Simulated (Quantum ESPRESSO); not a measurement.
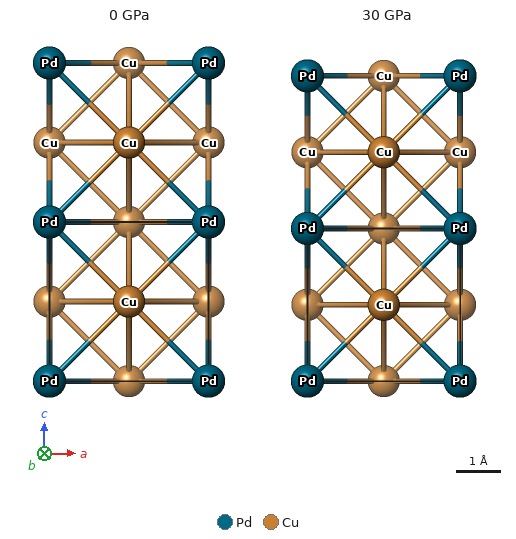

A crystal of Cu3Pd (set up in Pm-3m), relaxed (cell and atoms) at several target pressures. The picture shows the first and the last member. Style: ball-and-stick. Shown: the cell of the calculation, repeated 1 × 1 × 2 with one cell outlined, along the b axis.

Computed with Quantum ESPRESSO 7.5: PBEsol, GBRV 1.5 PBEsol. Set-up: plane-wave cutoff 870.8 eV; k-point mesh 7 × 7 × 7; occupations fermi-dirac; smearing width 0.05 eV; no spin polarisation.

| pressure (GPa) | volume (Å³/atom) | a (Å) |
| --- | --- | --- |
| 0 | 12.240 | 3.658 |
| 2 | ? | ? |
| 5 | 11.919 | 3.626 |
| 10 | 11.642 | 3.598 |
| 20 | 11.181 | 3.550 |
| 30 | 10.809 | 3.510 |

Estimate the missing row from the others, and compare with the calculation.

Answer. Murnaghan's form V = V₀(1 + B′P/B₀)^(−1/B′), with V₀ = 12.240 Å³ from the row at zero pressure, fits the other rows with B₀ = 177 GPa and B′ = 4.78 (largest miss 0.002 Å³). At 2 GPa it gives 12.240 × (1 + 4.78 × 2/177)^(−1/4.78) = 12.106 Å³ per atom. The calculation gives 12.105 Å³/atom (a = 3.645 Å). The estimate is 0.001 Å³/atom too high. From the first member to the last: Cu–Cu 2.587 → 2.482 Å, Cu–Pd 2.587 → 2.482 Å.

The whole series:

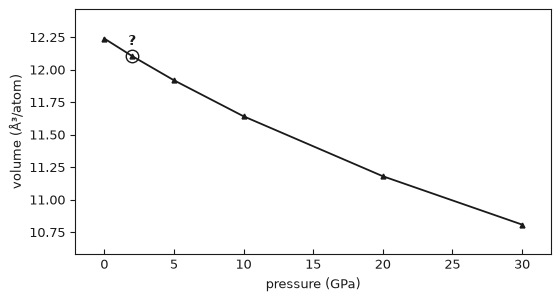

Whether another phase lies lower wasn't checked.

Run times: 6 timed runs behind this (PBEsol cell relaxation; inputs of 4 atoms) took 2.2 to 2.6 min of wall time each (median 2.2 min), on 2 MPI ranks of Arm Neoverse V2. Launch command: `OMP_NUM_THREADS=1 mpirun -n 2 pw.x -nk 2 -in pw.in > pw.out`. The hosts were shared with other jobs.
